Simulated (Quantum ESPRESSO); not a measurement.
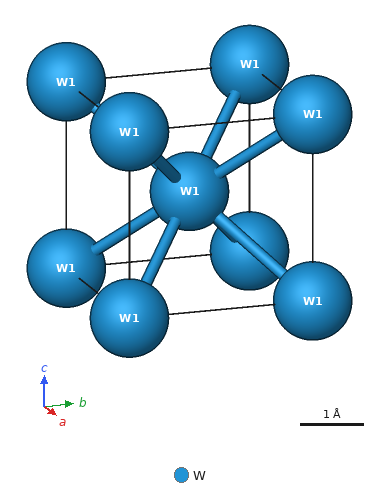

*The input geometry (ball-and-stick view of the cell 2 times as large as that of the calculation, set on its symmetry axes, seen slightly off an axis; atoms are numbered from 1 in the order of the input). An atom can appear more than once, as a periodic image.*

# Run report: W, single-point calculation

W (1 atom in the cell), computed with Kohn-Sham DFT of a periodic cell, r2SCAN, SG15 PBE 1.2, no spin polarisation (Quantum ESPRESSO 7.5).

The structure derives from an entry of the Crystallography Open Database. The volume is scaled by 0.96.

**The program's output**
```
This program is part of the open-source Quantum ESPRESSO suite
     for quantum simulation of materials; please cite
         "P. Giannozzi et al., J. Phys.:Condens. Matter 21 395502 (2009);
         "P. Giannozzi et al., J. Phys.:Condens. Matter 29 465901 (2017);
         "P. Giannozzi et al., J. Chem. Phys. 152 154105 (2020);
          URL
     in publications or presentations arising from this work. More details at

     IMPORTANT: XC functional enforced from input :
     Exchange-correlation= R2SCAN
                           (   0   0   0   0   0 497 498)
     Any further DFT definition will be discarded
     Please, verify this is what you really want

     K-points division:     npool     =       4
     Subspace diagonalization in iterative solution of the eigenvalue problem:
     a serial algorithm will be used

     G-vector sticks info
     --------------------
     sticks:   dense  smooth     PW     G-vecs:    dense   smooth      PW
     Sum         587     587    205                 8949     8949    1865

     Using Slab Decomposition

     bravais-lattice index     =            0
     lattice parameter (alat)  =       5.1092  a.u.
     unit-cell volume          =     102.6671 (a.u.)^3
     number of atoms/cell      =            1
     number of atomic types    =            1
     number of electrons       =        28.00
     number of Kohn-Sham states=           21
     kinetic-energy cutoff     =      75.0000  Ry
     charge density cutoff     =     300.0000  Ry
     scf convergence threshold =      1.0E-08
     mixing beta               =       0.5000
     number of iterations used =            8  plain     mixing
     Exchange-correlation= R2SCAN
                           (   0   0   0   0   0 497 498)

     celldm(1)=   5.109179  celldm(2)=   0.000000  celldm(3)=   0.000000
     celldm(4)=   0.000000  celldm(5)=   0.000000  celldm(6)=   0.000000

     crystal axes: (cart. coord. in units of alat)
               a(1) = (  -0.577350   0.577350   0.577350 )
               a(2) = (   0.577350  -0.577350   0.577350 )
               a(3) = (   0.577350   0.577350  -0.577350 )

     reciprocal axes: (cart. coord. in units 2 pi/alat)
               b(1) = ( -0.000000  0.866025  0.866025 )
               b(2) = (  0.866025 -0.000000  0.866025 )
               b(3) = (  0.866025  0.866025  0.000000 )

     PseudoPot. # 1 for W  read from file:
     W_ONCV_PBE-1.2.upf
     Pseudo is Norm-conserving, Zval = 28.0
     Generated using ONCVPSP code by D. R. Hamann
     Using radial grid of  602 points,  8 beta functions with:
                l(1) =   0
                l(2) =   0
                l(3) =   1
                l(4) =   1
                l(5) =   2
                l(6) =   2
                l(7) =   3
                l(8) =   3

     atomic species   valence    mass     pseudopotential
     W                28.00   183.84000     W ( 1.00)

     No symmetry found

   Cartesian axes

     site n.     atom                  positions (alat units)
         1        W      tau(   1) = (   0.0000000   0.0000000   0.0000000  )

     number of k points=   365  Fermi-Dirac smearing, width (Ry)=  0.0037

     Number of k-points >= 100: set verbosity='high' to print them.

     Dense  grid:     8949 G-vectors     FFT dimensions: (  32,  32,  32)

     WARNING: libxc functional with ID  497 depends
      on external parameters: check the user_guide of
      QE if you need to modify them or to check their
      default values.

     WARNING: libxc functional with ID  498 depends
      on external parameters: check the user_guide of
      QE if you need to modify them or to check their
      default values.

     Initial potential from superposition of free atoms

     starting charge      27.9330, renormalised to      28.0000
     Starting wfcs are random

     Self-consistent Calculation

     iteration #  1     ecut=    75.00 Ry     beta= 0.50
     Davidson diagonalization with overlap
     ethr =  1.00E-02,  avg # of iterations =  8.2

     total energy              =    -542.57484764 Ry
     estimated scf accuracy    <      48.26017502 Ry

     iteration #  2     ecut=    75.00 Ry     beta= 0.50
     Davidson diagonalization with overlap
     ethr =  1.00E-02,  avg # of iterations =  1.0

     total energy              =    -542.79525866 Ry
     estimated scf accuracy    <      14.33644765 Ry

     iteration #  3     ecut=    75.00 Ry     beta= 0.50
     Davidson diagonalization with overlap
     ethr =  1.00E-02,  avg # of iterations =  1.0

     total energy              =    -542.80477455 Ry
     estimated scf accuracy    <       0.05753746 Ry

     iteration #  4     ecut=    75.00 Ry     beta= 0.50
     Davidson diagonalization with overlap
     ethr =  2.05E-04,  avg # of iterations =  1.2

     total energy              =    -542.80526830 Ry
     estimated scf accuracy    <       0.00153945 Ry

     iteration #  5     ecut=    75.00 Ry     beta= 0.50
     Davidson diagonalization with overlap
     ethr =  5.50E-06,  avg # of iterations =  2.4

     total energy              =    -542.80528784 Ry
     estimated scf accuracy    <       0.00009740 Ry

     iteration #  6     ecut=    75.00 Ry     beta= 0.50
     Davidson diagonalization with overlap
     ethr =  3.48E-07,  avg # of iterations =  1.1

     total energy              =    -542.80529231 Ry
     estimated scf accuracy    <       0.00003150 Ry

     iteration #  7     ecut=    75.00 Ry     beta= 0.50
     Davidson diagonalization with overlap
     ethr =  1.13E-07,  avg # of iterations =  1.0

     total energy              =    -542.80529259 Ry
     estimated scf accuracy    <       0.00000040 Ry

     iteration #  8     ecut=    75.00 Ry     beta= 0.50
     Davidson diagonalization with overlap
     ethr =  1.41E-09,  avg # of iterations =  2.0

     total energy              =    -542.80529261 Ry
     estimated scf accuracy    <       0.00000002 Ry

     iteration #  9     ecut=    75.00 Ry     beta= 0.50
     Davidson diagonalization with overlap
     ethr =  6.87E-11,  avg # of iterations =  1.9

     End of self-consistent calculation

     Number of k-points >= 100: set verbosity='high' to print the bands.

     the Fermi energy is    36.4972 ev

!    total energy              =    -542.80529261 Ry
     estimated scf accuracy    <          8.5E-09 Ry
     smearing contrib. (-TS)   =      -0.00056946 Ry
     internal energy E=F+TS    =    -542.80472315 Ry

     The total energy is F=E-TS. E is the sum of the following terms:
     one-electron contribution =    -109.36985810 Ry
     hartree contribution      =      91.79088902 Ry
     xc contribution           =     -41.60433673 Ry
     ewald contribution        =    -483.62141734 Ry

     convergence has been achieved in   9 iterations

     Computing stress (Cartesian axis) and pressure

          total   stress  (Ry/bohr**3)                   (kbar)     P=       10.71
   0.00007278  -0.00000000  -0.00000000           10.71       -0.00       -0.00
  -0.00000000   0.00007278   0.00000000           -0.00       10.71        0.00
  -0.00000000   0.00000000   0.00007278           -0.00        0.00       10.71

=------------------------------------------------------------------------------=
   JOB DONE.
=------------------------------------------------------------------------------=
```

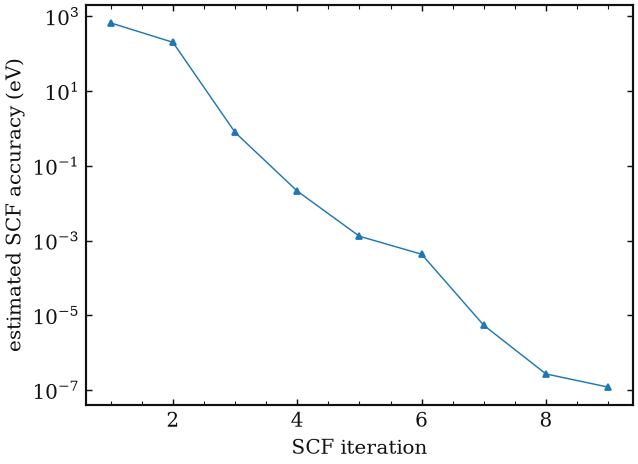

*Convergence of the self-consistent field: estimated SCF accuracy against the iteration.*

The field takes 9 iterations in all.

This output came from the following input.

**Input**
```
&CONTROL
  calculation = 'scf'
  prefix = 'pwscf'
  outdir = './tmp'
  pseudo_dir = './pseudo'
  tstress = .true.
  disk_io = 'nowf'
/
&SYSTEM
  ibrav = 0
  nat = 1
  ntyp = 1
  ecutwfc = 75
  nbnd = 21
  input_dft = 'r2scan'
  occupations = 'smearing'
  smearing = 'fd'
  degauss = 0.00367493
  nosym = .true.
  nr1 = 32
  nr2 = 32
  nr3 = 32
/
&ELECTRONS
  conv_thr = 1d-08
  electron_maxstep = 120
  mixing_beta = 0.5
/
ATOMIC_SPECIES
W    183.8400 W_ONCV_PBE-1.2.upf
CELL_PARAMETERS angstrom
  -1.5609593379    1.5609593379    1.5609593379
   1.5609593379   -1.5609593379    1.5609593379
   1.5609593379    1.5609593379   -1.5609593379
ATOMIC_POSITIONS crystal
W      0.0000000000    0.0000000000    0.0000000000
K_POINTS automatic
9 9 9 0 0 0
```

Run as:
```bash
OMP_NUM_THREADS=1 mpirun -n 4 pw.x -nk 4 -in pw.in > pw.out
```

**Summary**

- outcome: converged
- space group (tolerance 0.01 Å): Im-3m (229)
- electrons treated: 28
- free energy: −7385.2422 eV
- Fermi energy: 36.497 eV
- gap on the k-point mesh: none (metallic)
- pressure: 1.07 GPa
- hardware: 4 threads of Arm Neoverse V2, 24 GiB of memory available, shared host
- wall time: 64 s (CPU time 4.3 min)
- peak memory: 0.36 GiB

**Notes**

Further notes kept with the run: potentials made for another functional. Points of doubt noted for this run: coarse mesh; potentials made for another functional. Spin–orbit coupling is left out, which matters for W.
